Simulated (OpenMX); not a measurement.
System: KMgF₃, space group Pm-3m (No. 221).

Starting cell:
```cif
data_structure
_symmetry_space_group_name_H-M 'P 1'
_symmetry_Int_Tables_number 1
_cell_length_a 3.9859
_cell_length_b 3.9859
_cell_length_c 3.9859
_cell_angle_alpha 90.000
_cell_angle_beta 90.000
_cell_angle_gamma 90.000
_cell_volume 63.33
loop_
_atom_site_label
_atom_site_type_symbol
_atom_site_fract_x
_atom_site_fract_y
_atom_site_fract_z
_atom_site_occupancy
K1 K 0.50000 0.50000 0.50000 1
Mg1 Mg 0.00000 0.00000 0.00000 1
F1 F 0.00000 0.00000 0.50000 1
F2 F 0.00000 0.50000 0.00000 1
F3 F 0.50000 0.00000 0.00000 1
```

Computed with OpenMX 3.8.5: DFT in numerical atomic orbitals with pseudopotentials, no spin polarisation; energies at scaled volumes of the given cell, shape and fractions fixed, counted from the fit's minimum, third-order Birch-Murnaghan fit. Level: LDA.

- k mesh: 7×7×7
- occupations: Fermi–Dirac
- smearing width: 0.05 eV
- potentials: OpenMX 2013 LDA set
- program settings: basis standard, basis files K K10.0-s3p2d1, basis files Mg Mg7.0-s3p2d1, basis files F F6.0-s2p2d1, grid cutoff 6802.85 eV

What does the calculation give for the energy against volume? The volume takes the values 11.91, 12.16, 12.41, 12.67, 12.92, 13.17, 13.43 Å³/atom.

A third-order Birch–Murnaghan fit gives V0 = 12.14 Å³/atom, B0 = 81.9 GPa and B′ = 4.3. The energy is 1.21 meV/atom at volume 11.91 Å³/atom and 29.15 meV/atom at 13.43 Å³/atom; the lowest computed point is at volume 12.16 Å³/atom (0.01 meV/atom).

```csv
volume (Å³/atom),energy (meV/atom)
11.91,1.21
12.16,0.01
12.41,1.48
12.67,5.41
12.92,11.45
13.17,19.40
13.43,29.15
```

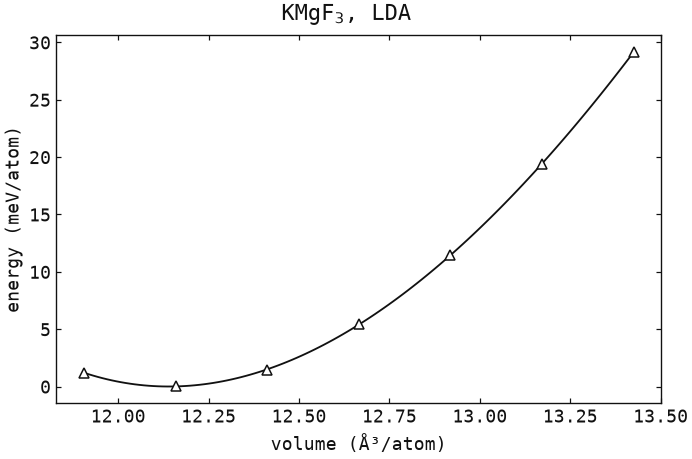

Timing: 7 of the runs behind this (LDA single point; inputs of 5 atoms) took 3.6 to 4.4 min of wall time each (median 4.2 min), on one thread of Arm Neoverse V2. Launch command: `openmx KMgF3.dat -nt 1 > KMgF3.std`. The hosts were shared with other jobs.
